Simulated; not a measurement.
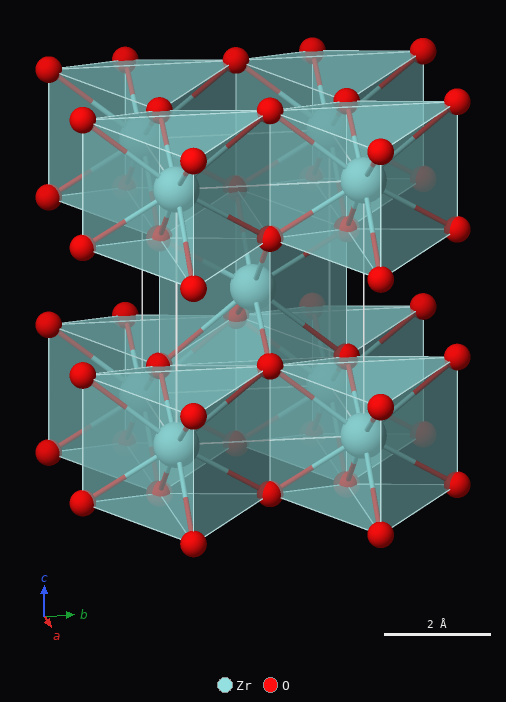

Fig. 1: The structure as given in the input (polyhedral view of the cell of the calculation, seen slightly off an axis; polyhedra are completed across the faces of the cell). An atom can appear more than once, as a periodic image.

ZrO2: band-structure calculation (part 1 of 2)

The run: band-structure calculation of ZrO2 (P4₂/nmc, 6 atoms in the cell). Method and program: DFT, HSE06, plane waves, PAW, no spin polarisation (unnamed code).

The structure derives from a Materials Project entry. The geometry comes from this level: r2SCAN (a point of a series of strains). It belongs to a series of runs on one base structure; here: uniaxial_z strain -4.0%.

**What the program printed**
```
Warning: output.stress: scf.convergence.dr2_threshold = 1e-7 eV (the SCF's general default) is looser than the 6e-10 eV advised for a printed stress (1e-10 eV for each atom of the cell: 6). What an SCF threshold leaves in a stress goes as its square root, and in the free energy as the threshold itself, and one threshold admits the most on a small cell: of the crystals measured, under no hybrid functional and no lock of the moments, on runs that ended without the residual-converged pass, on stresses that held no estimate of that error, the worst erred by over 100 MPa in a component at 1e-7 eV an atom and by under 5 at 1e-10. Set scf.convergence.dr2_threshold to 6e-10 eV or tighter. The threshold is an SCF's pass mark: one that does not reach it within its budget of iterations ends unconverged, or closes short of it on a stop that the run arms, and scf.convergence.dr2_threshold's page says what that costs each kind of run
Warning: output.stress: scf.exx.energy_threshold = 1e-6 eV is looser than the 6e-8 eV advised for a stress under a hybrid functional (1e-8 eV for each atom of the cell: 6). Every SCF of the exchange loop can meet its threshold on dr2 while the loop round them stops early: no threshold on dr2 bounds what that leaves in the stress. Set scf.exx.energy_threshold to 6e-8 eV or tighter. The threshold is the loop's pass mark: a loop that does not reach it within its budget of cycles ends unconverged, and scf.exx.energy_threshold's page has the law
scf.n_extra_bands = 5 over 24 filled bands (N_el = 48.0): the run solves 29 bands
Engine: dft, x86_64-unknown-linux-gnu
Pseudopotentials: kind: paw
Pseudopotential: Zr, paw, valence charge 12, recommended cutoff 420 eV (normal), Zr.paw
Pseudopotential: O, paw, valence charge 6, recommended cutoff 420 eV (normal), O.paw
Functional definition: HSE06
  parameter a = 0.25
  parameter omega = 0.11/bohr
  exchange = pbe_x - a*pbe_x_sr(omega) + a*exact_x_sr(omega)
  correlation = pbe_c
davidson cushion auto → on  (no smearing: the cushion is to keep the highest requested band from converging to the state above it; pin scf.eigensolver.cushion to override)
Crystal: 6 atoms, lattice volume = 65.071 Å³
Basis set: ecut = 420 eV, 1265 PW (Γ), exchange–correlation on 50×50×72 points (8 copies of the dense FFT grid, shifted against one another)
Bands: 29, of which v1, the nominal top of the filled ones, is band 24 counted from 1 (23 counted from 0)
Symmetry: 16 space group operations
Space group: P42/nmc (ITA 137), of the structure as read, at distance tolerance 4.0e-5 Å
k-points: 18 of 64
Non-local potential: Zr, projectors of the file, l = 0: 3, l = 1: 2, l = 2: 2, l = 3: 2
Non-local potential: O, projectors of the file, l = 0: 2, l = 1: 2, l = 2: 1
PAW form: soft (Blöchl's): semilocal exchange-correlation on the pseudo side does not see the compensation charge
PAW frozen core: Zr, regenerated for the run's functional, and the local potential with it (the file was generated under x = pbe(κ = 0.804, μ = 0.2195149727645171), c = pbe(β = 0.06672455060314922))
PAW frozen core: O, regenerated for the run's functional, and the local potential with it (the file was generated under x = pbe(κ = 0.804, μ = 0.2195149727645171), c = pbe(β = 0.06672455060314922))
PAW one-centre angular grid: Zr, 590 points (default); XC on 64 Gauss nodes
PAW one-centre angular grid: O, 110 points (default); XC on 96 Gauss nodes
Initial density: superposition of atomic densities (neutral atoms: chi_scale 0, normalization atom), corrected by the library's trained network
Initial wavefunctions: pseudopotential atomic-orbital guess
Functional: x = pbe(κ = 0.804, μ = 0.2195149727645171), c = pbe(β = 0.06672455060314922), warm-up for x = pbe(κ = 0.804, μ = 0.2195149727645171) + 0.25 (exact − pbe) at short range (hse, ω = 0.20786987370883472 Å⁻¹), c = pbe(β = 0.06672455060314922); HSE06 as pw.x's `hse` composes it (authors' and Libxc's form: `xc: wpbeh`)
SCF iter   1: F=—  HF=-10647.656602 eV  |F-HF|=—  |Δ(HF+E_count)|=         —  Δρ=3.85e-3  dr2=3.53e-3  ethr=1.77e-3  ⟨swp⟩=5.8  Hψ=2376  notcnv=0
preconditioner: auto → none  [insulator: Δε(μ)=3.723 eV  Ē_g=16.565 eV  n_scr=20 (ndim 8)  ℏωp=30.5 eV  f_vac=0.019]
SCF iter   2: F=—  HF=-10647.659944 eV  |F-HF|=—  |Δ(HF+E_count)|=   3.34e-3  Δρ=2.61e-3  dr2=2.89e-3  ethr=7.36e-6  ⟨swp⟩=4.8  Hψ=1997  notcnv=0  defer=1
iter 3 solved again at ethr=4.13e-7 eV; its pass at ethr=6.01e-6 eV (dr2=1.98e-4 eV) is discarded
SCF iter   3: F=-10647.659464 eV  HF=-10647.659392 eV  |F-HF|=7.18e-5  |Δ(HF+E_count)|=   5.51e-4  Δρ=1.14e-3  dr2=2.01e-4  ethr=4.13e-7  ⟨swp⟩=2.6  Hψ=2518  notcnv=0
SCF 1 stopped early in 3 iterations: F = -10647.659464 eV  dr2 = 2.01e-4
  greatest PAW one-centre occupation: 0.995 electrons in one spin orbital (limit 2), on the Zr atom at site 1 (counted from 0), in its partial waves of l = 0
Initial density: handed on by an earlier stage of this run
Initial wavefunctions: those handed on with the density
Functional: x = pbe(κ = 0.804, μ = 0.2195149727645171) + 0.25 (exact − pbe) at short range (hse, ω = 0.20786987370883472 Å⁻¹), c = pbe(β = 0.06672455060314922); HSE06 as pw.x's `hse` composes it (authors' and Libxc's form: `xc: wpbeh`)
Exchange kernel: α = 0.2500, screened, ω = 0.2079 Å⁻¹, Wigner–Seitz truncation, v(0) = 1029.6038 eV·Å³, q-mesh 4×4×4, nearest image of the exchange supercell L = 14.40 Å, pair-density grid 18×18×24, without the augmentation charges, whose exchange is taken in its separable form by FFT convolution over the k-point mesh (sized by the pseudopotential files, 25×25×36 at the most), smooth part of the exact exchange by density-matrix convolution in up to 2.10 GiB of GPU memory as planned if the GPU has room (build and FFT work areas not counted)
Frozen-core exchange: fock
SCF iter   1: F=—  HF=-10652.127156 eV  |F-HF|=—  |Δ(HF+E_count)|=         —  Δρ=1.38e-2  dr2=1.92e-1  ethr=4.19e-6  ⟨swp⟩=6.3  Hψ=2596  notcnv=0
preconditioner: auto → none  [insulator: Δε(μ)=5.684 eV  Ē_g=19.185 eV  n_scr=20 (ndim 8)  ℏωp=30.5 eV  f_vac=0.019]
SCF iter   2: F=—  HF=-10652.070804 eV  |F-HF|=—  |Δ(HF+E_count)|=   5.64e-2  Δρ=1.02e-2  dr2=3.39e-2  ethr=4.19e-6  ⟨swp⟩=5.0  Hψ=2359  notcnv=0
SCF iter   3: F=—  HF=-10652.089436 eV  |F-HF|=—  |Δ(HF+E_count)|=   1.86e-2  Δρ=3.83e-3  dr2=7.06e-3  ethr=4.19e-6  ⟨swp⟩=4.1  Hψ=1776  notcnv=0
SCF iter   4: F=—  HF=-10652.086815 eV  |F-HF|=—  |Δ(HF+E_count)|=   2.62e-3  Δρ=1.57e-3  dr2=1.04e-3  ethr=4.19e-6  ⟨swp⟩=3.7  Hψ=1474  notcnv=0
SCF iter   5: F=—  HF=-10652.086546 eV  |F-HF|=—  |Δ(HF+E_count)|=   2.69e-4  Δρ=2.05e-4  dr2=3.08e-4  ethr=1.58e-6  ⟨swp⟩=3.0  Hψ=1246  notcnv=0
SCF iter   6: F=—  HF=-10652.089696 eV  |F-HF|=—  |Δ(HF+E_count)|=   3.15e-3  Δρ=1.45e-3  dr2=1.25e-3  ethr=2.30e-8  ⟨swp⟩=5.0  Hψ=2244  notcnv=0
SCF iter   7: F=-10652.089308 eV  HF=-10652.089308 eV  |F-HF|=3.05e-7  |Δ(HF+E_count)|=   3.88e-4  Δρ=3.94e-5  dr2=5.35e-6  ethr=2.30e-8  ⟨swp⟩=5.0  Hψ=2219  notcnv=0
SCF 2 stopped early in 7 iterations: F = -10652.089308 eV  dr2 = 5.35e-6
  Residual-converged pass: ⟨swp⟩=3.7  Hψ=1509  notcnv=0  max |occ|·‖R‖ = 6.1e-6 eV (tolerance 6.7e-6 eV)  dr2=5.35e-6  dr2_onsite=6.00e-8  max |Δocc| = 0.0e0
  greatest PAW one-centre occupation: 0.993 electrons in one spin orbital (limit 2), on the Zr atom at site 0 (counted from 0), in its partial waves of l = 0
hybrid outer 1: dexx = +3.425e-2 eV, tail = 5.19e-5 eV
Exchange kernel: α = 0.2500, screened, ω = 0.2079 Å⁻¹, Wigner–Seitz truncation, v(0) = 1029.6038 eV·Å³, q-mesh 4×4×4, nearest image of the exchange supercell L = 14.40 Å, pair-density grid 18×18×24, without the augmentation charges, whose exchange is taken in its separable form by FFT convolution over the k-point mesh (sized by the pseudopotential files, 25×25×36 at the most), smooth part of the exact exchange by density-matrix convolution in up to 2.10 GiB of GPU memory as planned if the GPU has room (build and FFT work areas not counted)
Frozen-core exchange: fock
SCF iter   1: F=—  HF=-10652.089184 eV  |F-HF|=—  |Δ(HF+E_count)|=         —  Δρ=1.82e-4  dr2=2.12e-5  ethr=5.40e-7  ⟨swp⟩=3.2  Hψ=1229  notcnv=0
preconditioner: auto → none  [insulator: Δε(μ)=5.370 eV  Ē_g=19.044 eV  n_scr=20 (ndim 8)  ℏωp=30.5 eV  f_vac=0.022]
SCF iter   2: F=—  HF=-10652.089178 eV  |F-HF|=—  |Δ(HF+E_count)|=   6.37e-6  Δρ=2.26e-5  dr2=3.83e-7  ethr=4.29e-8  ⟨swp⟩=3.6  Hψ=1424  notcnv=0
SCF iter   3: F=—  HF=-10652.089180 eV  |F-HF|=—  |Δ(HF+E_count)|=   2.16e-6  Δρ=2.45e-5  dr2=4.29e-7  ethr=2.34e-10  ⟨swp⟩=4.8  Hψ=1821  notcnv=0  defer=1
SCF iter   4: F=—  HF=-10652.089180 eV  |F-HF|=—  |Δ(HF+E_count)|=   1.35e-7  Δρ=3.25e-6  dr2=6.29e-9  ethr=2.34e-10  ⟨swp⟩=4.0  Hψ=1591  notcnv=0
SCF iter   5: F=-10652.089180 eV  HF=-10652.089180 eV  |F-HF|=4.20e-9  |Δ(HF+E_count)|=   5.01e-9  Δρ=2.73e-6  dr2=5.09e-9  ethr=6.93e-12  ⟨swp⟩=5.4  Hψ=1808  notcnv=0  defer=4
SCF 3 converged in 5 iterations: F = -10652.089180 eV  dr2 = 5.09e-9
  Residual-converged pass: ⟨swp⟩=3.0  Hψ=1183  notcnv=0  max |occ|·‖R‖ = 7.5e-7 eV (tolerance 7.7e-7 eV)  dr2=5.07e-9  dr2_onsite=1.65e-10  max |Δocc| = 0.0e0
```

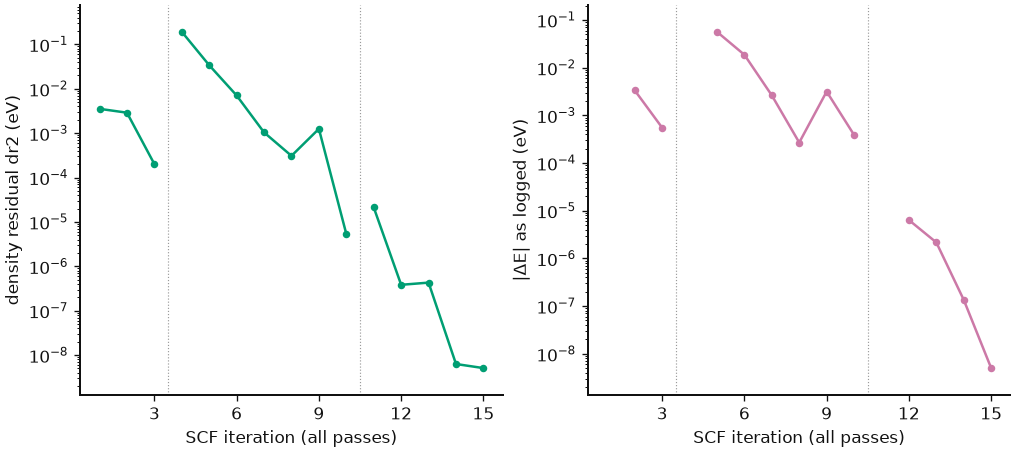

Fig. 2: Convergence of the self-consistent field: density residual dr2 and size of the energy change against the SCF iteration. The run starts with a semilocal functional; after that each stretch between dotted lines is one SCF of the hybrid functional between two exact rebuilds of the exchange operator by the outer loop. Early passes are stopped at a loose threshold. The passes take 3, 7 and 5 iterations.

```
hybrid outer 2: dexx = +2.661e-6 eV, tail = 2.05e-8 eV, Δε = 2.35e-3 eV (about 4.96e-5 eV left of the loop's levels), ΔF = 3.33e-3 eV/Å (tail 3.36e-4)
the search or the solves at the SCF's close seem to have found levels that the self-consistency loop had missed (the run counts 1). By its estimate they hold under 1e-12 electrons; where the run keeps them, the occupations were computed again with them
NSCF: frozen V_eff on 7 k-points
hybrid SCF converged: 2 outer / 12 inner (+3 warm-up), last move |dexx| = 2.66e-6 eV, tail = 2.05e-8 eV
Stability not checked: this state was not tested for a lower state beside it, because the functional holds exact exchange (a hybrid, or Hartree-Fock), whose exchange loop this test does not read (fock_operator; see scf.lower_state_search)
Free energy (F): -10652.089180 eV
Frozen-core exchange: fock
Harris-Foulkes:  -10652.089180 eV  (|F-HF|=4.20e-9)
Internal energy: -10652.089180 eV  (E = F + TS)
E sigma→0 (E₀):  -10652.089180 eV
Fermi energy:    10.946862 eV
--- Per-component energies (eV) ---
  E_band       = -208.545433
  E_kinetic    = 1382.941457
  E_local      = -2267.206890  (includes V_loc(G=0)·N_el)
  E_nonlocal   = 335.428278
  E_hartree    = 751.005458
  E_xc         = -501.319824
  E_vxc        = -610.377495  (∫ρ·V_xc dr)
  E_exx        = -142.228741  (= α·E_x^exact, valence–valence)
  E_paw        = -6523.965545  (= ΣΔE_a)
  E_vpaw       = -266.893741  (= ΣTr[D̂ρ^β])
  E_aug_tail   = 0.009919  (compensation charges beyond the density's cutoff)
  E_ewald      = -3685.858453
  E_core_change = -0.894838  (= ΣΔE_core)
  E_smearing   = -0.000000  (= −TS)
  E_closure    = -0.000000  (closes the sum)
  Σ components = -10652.089180   (vs F -10652.089180, Δ=0.00e0)
--- Forces (eV/Å), atoms counted from 1 ---
  atom   1  Zr     0.00000000     0.00000000    -0.00000000
  atom   2  Zr     0.00000000     0.00000000    -0.00000000
  atom   3  O      0.00000000     0.00000000     0.00619963
  atom   4  O      0.00000000     0.00000000     0.00619963
  atom   5  O      0.00000000     0.00000000    -0.00619963
  atom   6  O      0.00000000     0.00000000    -0.00619963
  max |Σ_I F_I| component: 1.39e-17 eV/Å
--- Stress (GPa, compression-positive) ---
        0.070199       0.000000       0.000000
        0.000000       0.070199       0.000000
        0.000000       0.000000      12.105075
  P = ⅓ Tr σ = 4.0818 GPa (40.818 kbar)
--- Band table (eV; the first three rows and the last of 18) ---
  k-point 0: bands = ["-39.3963", "-39.3196", "-16.7633", "-16.0633", "-16.0633", "-15.8555", "-15.8389", "-15.8389", "-8.6471", "-7.3706", "-6.2375", "-6.0840", "5.0529", "5.5175", "5.6902", "5.6902", "7.9525", "7.9525", "9.4046", "9.4046", "10.5474", "10.5474", "10.6983", "10.8739", "16.3127", "16.9517", "17.3934", "17.9579", "19.4651"]
```

Time and hardware: the HSE06 single point behind this (6 atoms in its input) took 40 s on one NVIDIA H100 GPU, with 2 threads of AMD EPYC 7R13 (Zen 3). The host was shared with other jobs. The unnamed code was a development build.
